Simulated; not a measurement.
## Geometry relaxation of C7O (part 3 of 3)

Continued. System: C7O (slab, 8 atoms in the cell). Method: DFT PBE+D3(BJ), scalar-relativistic, plane waves, PAW, no spin polarisation; cutoff 420 eV, 12×12×1 k-mesh, Gaussian smearing of 0.05 eV. The structure derives from an entry of the Crystallography Open Database. The input holds or restrains some coordinates. It belongs to a series of runs on one base structure; here: CO put at a hollow C-C site.

Geometry of the input (Å; fractional positions):
```
2.4656  0.0000  0.0000
-1.2328  2.1342  0.0000
0.0000  0.0000  26.9343
C  0.6667  0.3334  0.3156
C  0.3333  0.6666  0.3156
C  0.1667  0.3334  0.4415
C  0.8333  0.6666  0.4415
C  0.6667  0.3334  0.5675
C  0.3333  0.6666  0.5675
C  1.0000  1.0000  0.5927
O  1.0000  1.0000  0.6354
```

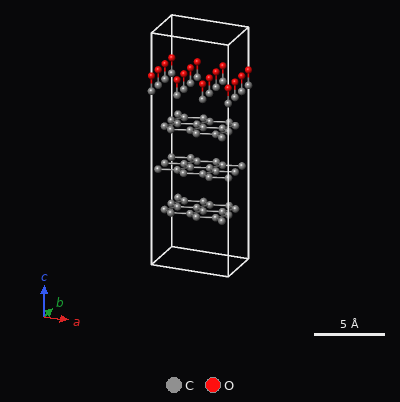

Figure 1. The geometry at step 10 of the log (ball-and-stick view of the 3 × 3 repeat of the cell, with the vacuum cut short, seen slightly off an axis).

## Log, continued
```
relax step  19: F+E_penalty+E_count = -2321.95996892 eV  Δ(F+E_penalty+E_count) = -2.113e-4 eV  max|allowed force component| = 4.053e-3 eV/Å  Δτ_max = 0.0192 Å  (10 SCF iters, accepted)
WARN: The output density's exchange-correlation potential varies sharply where the density is thin. Do not read a vacuum level from v_tot or v_xc, or from such a field of the output density. On a cell that repeats whose density bears no net charge and no dipole along the vacuum's axis use v_es (v_loc + v_h of the components); under efield.dipole_correction with no amplitude use v_es + v_field, which holds any external_charges[].barrier, or the levels of the report's work_function block, which leave it out; under a non-zero efield.amplitude the vacuum is tilted and has no level; on a cell that repeats and bears such a dipole with no correction it is tilted too, and efield.dipole_correction with no amplitude gives each side of its ramp a level where efield: is served; in a cell that repeats whose density bears a net charge (total_charge, or a fill off its count) it is curved and has none; of a slab under crystal.periodic whose density bears no net charge use v_es, which has a level on each side, short of where the two are joined; of another it falls or rises all the way out and has none; of a slab beside external_charges read slab_vacuum_level instead, which it has where they leave it neutral. The grid or the basis barely resolves most such structure, and the values can differ between equally converged runs; as a rule a tighter scf.convergence.dr2_threshold does not remove it. Where the density itself ripples (under the LDA too) a higher basis.ecutwfc lessens it. The files hold the spikes' plane waves up to the density's cutoff. Files: v_tot_of_output_density and the like, and their columns of v_z.tsv (output.write_potential); v_xc_of_output_density and the like, and their columns of v_comp_z.tsv (output.write_potential_components). Measured: with its Gaussian average of σ = 0.25 Å subtracted twice, the exchange-correlation potential is over 0.1 eV at 5 of the grid points where the equally averaged density (valence and model cores) is under 1e-3 e/Å³, and 0.119 eV at the most among them, at an averaged density of 1.0e-7 e/Å³. The input density's (outcome.potential() and, of a run that writes arrays, v_tot and v_xc) is over 0.1 eV, so measured, at 8 points of its own thin density, 0.164 eV at the most. See output.write_potential in the manual, Limitations
SCF converged after 10 iterations
Free energy (F): -2321.959969 eV
Harris-Foulkes:  -2321.959969 eV  (|F-HF|=2.48e-10)
Internal energy: -2321.959381 eV  (E = F + TS)
E sigma→0 (E₀):  -2321.959675 eV
Entropy (-TS):   -0.000588 eV (-0.074 meV/atom)
Fermi energy:    0.835970 eV
Dipole field:    D = -0.055868 V/Å  (p = -0.043759 e·Å, saw-weighted, corrected)
Work function:   Φ+ = 5.8062 eV   Φ− = 4.3014 eV
Levels:          The Fermi level and band energies are counted from a zero that moves with the ramp; work functions are not
--- Per-component energies (eV) ---
  E_band       = -286.942548
  E_kinetic    = 805.311718
  E_local      = -21772.259739  (includes V_loc(G=0)·N_el)
  E_nonlocal   = 242.286333
  E_hartree    = 10512.440086
  E_xc         = -407.079251
  E_vxc        = -506.409258  (∫ρ·V_xc dr)
  E_paw        = -853.304408  (= ΣΔE_a)
  E_vpaw       = -83.087597  (= ΣTr[D̂ρ^β])
  E_aug_tail   = 0.002482  (compensation charges beyond the density's cutoff)
  E_efield     = 0.001222  (sawtooth field / dipole correction)
  E_vefield    = 2.332736  (∫n·V_field dr)
  E_ewald      = 9151.722887
  E_disp       = -1.080710  (pairwise vdW)
  E_smearing   = -0.000588  (= −TS)
  E_closure    = -0.000000  (closes the sum)
  Σ components = -2321.959969   (vs F -2321.959969, Δ=0.00e0)
--- Forces (eV/Å), atoms counted from 1 ---
  atom   1  C      0.00000000    -0.03109903     0.00028948
  atom   2  C      0.00000000     0.03109903     0.00028948
  atom   3  C      0.00000000     0.00405264     0.00067668
  atom   4  C      0.00000000    -0.00405264     0.00067668
  atom   5  C      0.00000000    -0.00392967     0.00060478
  atom   6  C      0.00000000     0.00392967     0.00060478
  atom   7  C      0.00000000     0.00000000    -0.00121930
  atom   8  O      0.00000000     0.00000000    -0.00191093
  max |Σ_I F_I| component: 1.16e-5 eV/Å
--- Band table (eV; the first three rows and the last of 43) ---
  k-point 0: bands = ["-24.2328", "-18.7002", "-18.5556", "-18.3277", "-9.7281", "-7.2867", "-6.6956", "-6.1092", "-5.3382", "-3.0447", "-3.0416", "-2.1730", "-2.1610", "-2.0980", "-2.0853", "-1.8762", "-1.8618", "4.4398", "5.6302", "6.1580", "6.4439", "7.3932", "7.9553", "7.9594", "8.0212"]
  k-point 1: bands = ["-24.1470", "-18.5354", "-18.3919", "-18.1640", "-9.6029", "-7.0893", "-6.5234", "-5.9636", "-5.3239", "-3.2324", "-3.1253", "-2.8133", "-2.7373", "-2.5130", "-2.5126", "-2.4373", "-2.2150", "4.6613", "5.8525", "6.3645", "6.6609", "7.4195", "7.6629", "7.8336", "8.2488"]
  k-point 2: bands = ["-23.9042", "-18.0428", "-17.9023", "-17.6747", "-9.2443", "-6.5191", "-6.1897", "-5.6747", "-5.1124", "-4.4551", "-4.3766", "-4.1511", "-3.5009", "-3.3398", "-3.3081", "-3.2321", "-3.0090", "5.3251", "6.2162", "6.5164", "6.9980", "7.3555", "7.5177", "8.2568", "8.8491"]
  k-point 42: bands = ["-22.7607", "-14.4004", "-14.2837", "-14.0571", "-9.6771", "-9.5797", "-9.3547", "-8.0992", "-8.0131", "-7.7856", "-7.7676", "-7.4167", "-5.5477", "-2.3507", "-2.1593", "-1.6382", "-1.1736", "2.4046", "3.3888", "3.8034", "4.1289", "4.4603", "10.2679", "11.0003", "11.7235"]
--- Relaxed structure (19 steps of the walk, 19 accepted, 0 SCFs on fresh bases) ---
  F+E_penalty+E_count = -2321.95996892 eV   max|allowed force component| = 4.053e-3 eV/Å
  atoms:
    - { symbol: C, position: [0.6666996623499999, 0.3333993247, 0.3155830804] }
    - { symbol: C, position: [0.33330033765, 0.6666006753, 0.3155830804] }
    - { symbol: C, position: [0.16671652983824223, 0.33343305967648446, 0.4414481157308322] }
    - { symbol: C, position: [0.8332834701617577, 0.6665669403235156, 0.4414481157308322] }
    - { symbol: C, position: [0.6667188051308047, 0.3334376102616096, 0.5683497304022221] }
    - { symbol: C, position: [0.3332811948691953, 0.6665623897383905, 0.5683497304022221] }
    - { symbol: C, position: [0.9999999999999999, 0.9999999999999999, 0.6859766680495519] }
    - { symbol: O, position: [0.9999999999999999, 0.9999999999999999, 0.7280856849421374] }
```

## Trajectory as extended XYZ (Å, eV, eV/Å), 19 frames, from step=1 to step=19
```
8
Lattice="2.4656 0.0000 0.0000 -1.2328 2.1342 0.0000 0.0000 0.0000 26.9343" Properties=species:S:1:pos:R:3:forces:R:3 step=1 energy=-2310.16654
C     1.2328    0.7115    8.5000    0.0000  -0.0112   0.0021
C     0.0000    1.4226    8.5000    0.0000   0.0112   0.0021
C     0.0000    0.7115   11.8921    0.0000  -0.0547   0.0085
C     1.2328    1.4226   11.8921    0.0000   0.0547   0.0085
C     1.2328    0.7115   15.2843    0.0000   0.0150  -7.7846
C     0.0000    1.4226   15.2843    0.0000  -0.0150  -7.7846
C     1.2328    2.1342   15.9643    0.0000   0.0000   6.8368
O     1.2328    2.1342   17.1143    0.0000   0.0000   8.7116
8
Lattice="2.4656 0.0000 0.0000 -1.2328 2.1342 0.0000 0.0000 0.0000 26.9343" Properties=species:S:1:pos:R:3:forces:R:3 step=2 energy=-2312.13123
C     1.2328    0.7115    8.5000    0.0000  -0.0127   0.0134
C     0.0000    1.4226    8.5000    0.0000   0.0127   0.0134
C     0.0000    0.7113   11.9769    0.0000  -0.0585  -0.0515
C     1.2328    1.4229   11.9769    0.0000   0.0585  -0.0515
C     1.2328    0.7116   15.1552    0.0000  -0.0134  -5.8754
C     0.0000    1.4226   15.1552    0.0000   0.0134  -5.8754
C     1.2328    2.1342   15.9597    0.0000   0.0000  10.8969
O     1.2328    2.1342   17.1703    0.0000   0.0000   0.9290
8
Lattice="2.4656 0.0000 0.0000 -1.2328 2.1342 0.0000 0.0000 0.0000 26.9343" Properties=species:S:1:pos:R:3:forces:R:3 step=3 energy=-2315.69103
C     1.2328    0.7115    8.5000    0.0000  -0.1409   0.0164
C     0.0000    1.4226    8.5000    0.0000   0.1409   0.0164
C     0.0000    0.7102   12.0102    0.0000   0.0740  -0.1306
C     1.2328    1.4240   12.0102    0.0000  -0.0740  -0.1306
C     1.2328    0.7113   14.9591    0.0000   0.0265  -4.7819
C     0.0000    1.4228   14.9591    0.0000  -0.0265  -4.7819
C     1.2328    2.1342   16.1096    0.0000   0.0000  12.6829
O     1.2328    2.1342   17.3221    0.0000   0.0000  -2.8905
8
Lattice="2.4656 0.0000 0.0000 -1.2328 2.1342 0.0000 0.0000 0.0000 26.9343" Properties=species:S:1:pos:R:3:forces:R:3 step=4 energy=-2317.66947
C     1.2328    0.7115    8.5000    0.0000  -0.1181   0.0189
C     0.0000    1.4226    8.5000    0.0000   0.1181   0.0189
C     0.0000    0.7102   12.0445    0.0000   0.0375  -0.3563
C     1.2328    1.4239   12.0445    0.0000  -0.0375  -0.3563
C     1.2328    0.7114   14.7640    0.0000  -0.0179  -2.5271
C     0.0000    1.4228   14.7640    0.0000   0.0179  -2.5271
C     1.2328    2.1342   16.2389    0.0000   0.0000  12.8959
O     1.2328    2.1342   17.4919    0.0000   0.0000  -7.1678
8
Lattice="2.4656 0.0000 0.0000 -1.2328 2.1342 0.0000 0.0000 0.0000 26.9343" Properties=species:S:1:pos:R:3:forces:R:3 step=5 energy=-2319.60783
C     1.2328    0.7115    8.5000    0.0000   0.0299   0.0091
C     0.0000    1.4226    8.5000    0.0000  -0.0299   0.0091
C     0.0000    0.7107   11.9926    0.0000   0.0105  -0.5822
C     1.2328    1.4235   11.9926    0.0000  -0.0105  -0.5822
C     1.2328    0.7114   14.6293    0.0000  -0.0272  -1.7329
C     0.0000    1.4228   14.6293    0.0000   0.0272  -1.7329
C     1.2328    2.1342   16.4333    0.0000   0.0000  11.4620
O     1.2328    2.1342   17.6551    0.0000   0.0000  -6.8502
8
Lattice="2.4656 0.0000 0.0000 -1.2328 2.1342 0.0000 0.0000 0.0000 26.9343" Properties=species:S:1:pos:R:3:forces:R:3 step=6 energy=-2320.91062
C     1.2328    0.7115    8.5000    0.0000  -0.0010   0.0005
C     0.0000    1.4226    8.5000    0.0000   0.0010   0.0005
C     0.0000    0.7112   11.9306    0.0000  -0.0217  -0.6462
C     1.2328    1.4230   11.9306    0.0000   0.0217  -0.6462
C     1.2328    0.7113   14.5352    0.0000   0.0022  -0.5875
C     0.0000    1.4229   14.5352    0.0000  -0.0022  -0.5875
C     1.2328    2.1342   16.6278    0.0000   0.0000   3.5049
O     1.2328    2.1342   17.7737    0.0000   0.0000  -1.0392
8
Lattice="2.4656 0.0000 0.0000 -1.2328 2.1342 0.0000 0.0000 0.0000 26.9343" Properties=species:S:1:pos:R:3:forces:R:3 step=7 energy=-2321.44567
C     1.2328    0.7115    8.5000    0.0000   0.0034  -0.0355
C     0.0000    1.4226    8.5000    0.0000  -0.0034  -0.0355
C     0.0000    0.7112   11.7547    0.0000   0.0088  -0.3279
C     1.2328    1.4229   11.7547    0.0000  -0.0088  -0.3279
C     1.2328    0.7114   14.5266    0.0000  -0.0087  -0.3079
C     0.0000    1.4228   14.5266    0.0000   0.0087  -0.3079
C     1.2328    2.1342   16.8220    0.0000   0.0000   0.0418
O     1.2328    2.1342   17.9464    0.0000   0.0000   1.3013
8
Lattice="2.4656 0.0000 0.0000 -1.2328 2.1342 0.0000 0.0000 0.0000 26.9343" Properties=species:S:1:pos:R:3:forces:R:3 step=8 energy=-2321.69233
C     1.2328    0.7115    8.5000    0.0000  -0.0004  -0.0819
C     0.0000    1.4226    8.5000    0.0000   0.0004  -0.0819
C     0.0000    0.7112   11.6219    0.0000   0.0127  -0.1588
C     1.2328    1.4229   11.6219    0.0000  -0.0127  -0.1588
C     1.2328    0.7115   14.5031    0.0000  -0.0147  -0.0956
C     0.0000    1.4227   14.5031    0.0000   0.0147  -0.0956
C     1.2328    2.1342   16.9993    0.0000   0.0000   1.8448
O     1.2328    2.1342   18.1441    0.0000   0.0000  -1.1728
8
Lattice="2.4656 0.0000 0.0000 -1.2328 2.1342 0.0000 0.0000 0.0000 26.9343" Properties=species:S:1:pos:R:3:forces:R:3 step=9 energy=-2321.80783
C     1.2328    0.7115    8.5000    0.0000  -0.0085  -0.1281
C     0.0000    1.4226    8.5000    0.0000   0.0085  -0.1281
C     0.0000    0.7114   11.5298    0.0000  -0.0014  -0.0169
C     1.2328    1.4228   11.5298    0.0000   0.0014  -0.0169
C     1.2328    0.7115   14.5310    0.0000  -0.0100  -0.0339
C     0.0000    1.4227   14.5310    0.0000   0.0100  -0.0339
C     1.2328    2.1342   17.1937    0.0000   0.0000   0.0991
O     1.2328    2.1342   18.3256    0.0000   0.0000   0.2586
8
Lattice="2.4656 0.0000 0.0000 -1.2328 2.1342 0.0000 0.0000 0.0000 26.9343" Properties=species:S:1:pos:R:3:forces:R:3 step=10 energy=-2321.86263
C     1.2328    0.7115    8.5000    0.0000  -0.0201  -0.1086
C     0.0000    1.4226    8.5000    0.0000   0.0201  -0.1086
C     0.0000    0.7115   11.5641    0.0000  -0.0015  -0.0015
C     1.2328    1.4227   11.5641    0.0000   0.0015  -0.0015
C     1.2328    0.7115   14.6263    0.0000  -0.0003  -0.0100
C     0.0000    1.4227   14.6263    0.0000   0.0003  -0.0100
C     1.2328    2.1342   17.3933    0.0000   0.0000   0.0194
O     1.2328    2.1342   18.5256    0.0000   0.0000   0.2208
8
Lattice="2.4656 0.0000 0.0000 -1.2328 2.1342 0.0000 0.0000 0.0000 26.9343" Properties=species:S:1:pos:R:3:forces:R:3 step=11 energy=-2321.89900
C     1.2328    0.7115    8.5000    0.0000  -0.0297  -0.0885
C     0.0000    1.4226    8.5000    0.0000   0.0297  -0.0885
C     0.0000    0.7115   11.6012    0.0000  -0.0024  -0.0055
C     1.2328    1.4227   11.6012    0.0000   0.0024  -0.0055
C     1.2328    0.7115   14.6975    0.0000   0.0068   0.0259
C     0.0000    1.4227   14.6975    0.0000  -0.0068   0.0259
C     1.2328    2.1342   17.5834    0.0000   0.0000  -0.0581
O     1.2328    2.1342   18.7159    0.0000   0.0000   0.1943
8
Lattice="2.4656 0.0000 0.0000 -1.2328 2.1342 0.0000 0.0000 0.0000 26.9343" Properties=species:S:1:pos:R:3:forces:R:3 step=12 energy=-2321.92487
C     1.2328    0.7115    8.5000    0.0000  -0.0288  -0.0725
C     0.0000    1.4226    8.5000    0.0000   0.0288  -0.0725
C     0.0000    0.7116   11.6322    0.0000  -0.0038   0.0144
C     1.2328    1.4226   11.6322    0.0000   0.0038   0.0144
C     1.2328    0.7115   14.8118    0.0000   0.0113   0.0161
C     0.0000    1.4227   14.8118    0.0000  -0.0113   0.0161
C     1.2328    2.1342   17.7723    0.0000   0.0000   0.2688
O     1.2328    2.1342   18.9081    0.0000   0.0000  -0.1823
8
Lattice="2.4656 0.0000 0.0000 -1.2328 2.1342 0.0000 0.0000 0.0000 26.9343" Properties=species:S:1:pos:R:3:forces:R:3 step=13 energy=-2321.94330
C     1.2328    0.7115    8.5000    0.0000  -0.0283  -0.0487
C     0.0000    1.4226    8.5000    0.0000   0.0283  -0.0487
C     0.0000    0.7117   11.6946    0.0000  -0.0105   0.0181
C     1.2328    1.4225   11.6946    0.0000   0.0105   0.0181
C     1.2328    0.7114   14.9632    0.0000   0.0163  -0.0014
C     0.0000    1.4228   14.9632    0.0000  -0.0163  -0.0014
C     1.2328    2.1342   17.9670    0.0000   0.0000  -0.1727
O     1.2328    2.1342   19.0993    0.0000   0.0000   0.2338
8
Lattice="2.4656 0.0000 0.0000 -1.2328 2.1342 0.0000 0.0000 0.0000 26.9343" Properties=species:S:1:pos:R:3:forces:R:3 step=14 energy=-2321.95425
C     1.2328    0.7115    8.5000    0.0000  -0.0295  -0.0260
C     0.0000    1.4226    8.5000    0.0000   0.0295  -0.0260
C     0.0000    0.7117   11.7663    0.0000  -0.0150   0.0087
C     1.2328    1.4224   11.7663    0.0000   0.0150   0.0087
C     1.2328    0.7114   15.0838    0.0000   0.0217   0.0034
C     0.0000    1.4228   15.0838    0.0000  -0.0217   0.0034
C     1.2328    2.1342   18.1614    0.0000   0.0000  -0.1607
O     1.2328    2.1342   19.2940    0.0000   0.0000   0.1876
8
Lattice="2.4656 0.0000 0.0000 -1.2328 2.1342 0.0000 0.0000 0.0000 26.9343" Properties=species:S:1:pos:R:3:forces:R:3 step=15 energy=-2321.95920
C     1.2328    0.7115    8.5000    0.0000  -0.0312  -0.0088
C     0.0000    1.4226    8.5000    0.0000   0.0312  -0.0088
C     0.0000    0.7118   11.8529    0.0000  -0.0160   0.0056
C     1.2328    1.4224   11.8529    0.0000   0.0160   0.0056
C     1.2328    0.7114   15.2556    0.0000   0.0231  -0.0088
C     0.0000    1.4228   15.2556    0.0000  -0.0231  -0.0088
C     1.2328    2.1342   18.3547    0.0000   0.0000   0.0052
O     1.2328    2.1342   19.4888    0.0000   0.0000   0.0139
8
Lattice="2.4656 0.0000 0.0000 -1.2328 2.1342 0.0000 0.0000 0.0000 26.9343" Properties=species:S:1:pos:R:3:forces:R:3 step=16 energy=-2321.95920
C     1.2328    0.7115    8.5000    0.0000  -0.0311  -0.0064
C     0.0000    1.4226    8.5000    0.0000   0.0311  -0.0064
C     0.0000    0.7118   11.8529    0.0000  -0.0161   0.0050
C     1.2328    1.4224   11.8529    0.0000   0.0161   0.0050
C     1.2328    0.7114   15.2556    0.0000   0.0231  -0.0085
C     0.0000    1.4228   15.2556    0.0000  -0.0231  -0.0085
C     1.2328    2.1342   18.3547    0.0000   0.0000   0.0047
O     1.2328    2.1342   19.4888    0.0000   0.0000   0.0150
8
Lattice="2.4656 0.0000 0.0000 -1.2328 2.1342 0.0000 0.0000 0.0000 26.9343" Properties=species:S:1:pos:R:3:forces:R:3 step=17 energy=-2321.95928
C     1.2328    0.7115    8.5000    0.0000  -0.0371   0.0029
C     0.0000    1.4226    8.5000    0.0000   0.0371   0.0029
C     0.0000    0.7118   11.9072    0.0000  -0.0133  -0.0113
C     1.2328    1.4224   11.9072    0.0000   0.0133  -0.0113
C     1.2328    0.7114   15.2705    0.0000   0.0241   0.0136
C     0.0000    1.4228   15.2705    0.0000  -0.0241   0.0136
C     1.2328    2.1342   18.4646    0.0000   0.0000   0.1114
O     1.2328    2.1342   19.5998    0.0000   0.0000  -0.1218
8
Lattice="2.4656 0.0000 0.0000 -1.2328 2.1342 0.0000 0.0000 0.0000 26.9343" Properties=species:S:1:pos:R:3:forces:R:3 step=18 energy=-2321.95976
C     1.2328    0.7115    8.5000    0.0000  -0.0300  -0.0022
C     0.0000    1.4226    8.5000    0.0000   0.0300  -0.0022
C     0.0000    0.7117   11.8755    0.0000  -0.0109   0.0066
C     1.2328    1.4224   11.8755    0.0000   0.0109   0.0066
C     1.2328    0.7115   15.3112    0.0000   0.0127  -0.0006
C     0.0000    1.4227   15.3112    0.0000  -0.0127  -0.0006
C     1.2328    2.1342   18.4954    0.0000   0.0000  -0.0599
O     1.2328    2.1342   19.6291    0.0000   0.0000   0.0518
8
Lattice="2.4656 0.0000 0.0000 -1.2328 2.1342 0.0000 0.0000 0.0000 26.9343" Properties=species:S:1:pos:R:3:forces:R:3 step=19 energy=-2321.95997
C     1.2328    0.7115    8.5000    0.0000  -0.0311   0.0003
C     0.0000    1.4226    8.5000    0.0000   0.0311   0.0003
C     0.0000    0.7116   11.8901    0.0000   0.0041   0.0007
C     1.2328    1.4226   11.8901    0.0000  -0.0041   0.0007
C     1.2328    0.7116   15.3081    0.0000  -0.0039   0.0006
C     0.0000    1.4226   15.3081    0.0000   0.0039   0.0006
C     1.2328    2.1342   18.4763    0.0000   0.0000  -0.0012
O     1.2328    2.1342   19.6105    0.0000   0.0000  -0.0019
```

## Key numbers

- outcome: converged under the restraints of the input
- electrons treated: 34
- free energy: −2321.9600 eV
- work function, top face: 5.81 eV
- work function, bottom face: 4.30 eV
- Fermi energy: 0.836 eV
- gap on the k-point mesh: none (metallic)
- final volume: 141.73 Å³
- work function (upper face): 5.81 eV
- largest force (length of the vector) at the end, held atoms and coordinates included: 0.031 eV/Å
- hardware: 1 thread of Intel Xeon (Sapphire Rapids), 64 GiB of memory available, shared host
- wall time: 5.2 min
- peak memory: 0.49 GiB

Notes on the run: the exchange-correlation potential is rough where the density is thin.
